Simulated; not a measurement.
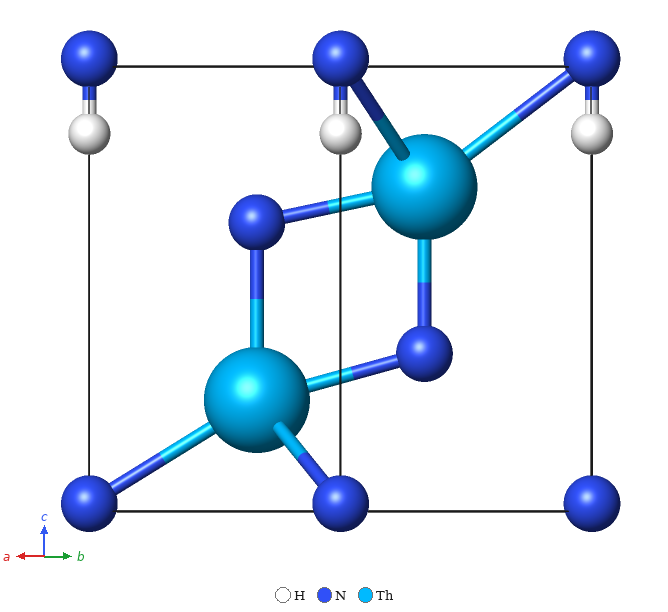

An orthographic ball-and-stick view of the structure, along [110]. The edges of the conventional unit cell are marked.

Edges and angles: a = 4.138 Å, b = 4.138 Å, c = 6.340 Å, α = 90.00°, β = 90.00°, γ = 120.00°.

The composition is Th2HN3.

Q: What are the neighbours of H?

A: One N at about 1.1 Å.

Q: Does the bonding give isolated units, chains, sheets or a framework?

A: The bonds build a three-dimensional framework.

The cell started as a structure listed in the Materials Project. Earlier steps of the study may have refined or changed the cell and positions. It went into a calculation with the program.

At this level of theory the cell isn't at rest (stretched, at -16 GPa and force components up to 1.2 eV/Å), so its distances can differ from those at equilibrium, the more so the softer the solid.

Cost: the PBEsol single point behind this (6 atoms in its input) needed 0.98 s on 8 threads of Arm Neoverse V2, with a peak memory of 0.44 GiB. The host was shared, so the time is rough. The program was a development build.
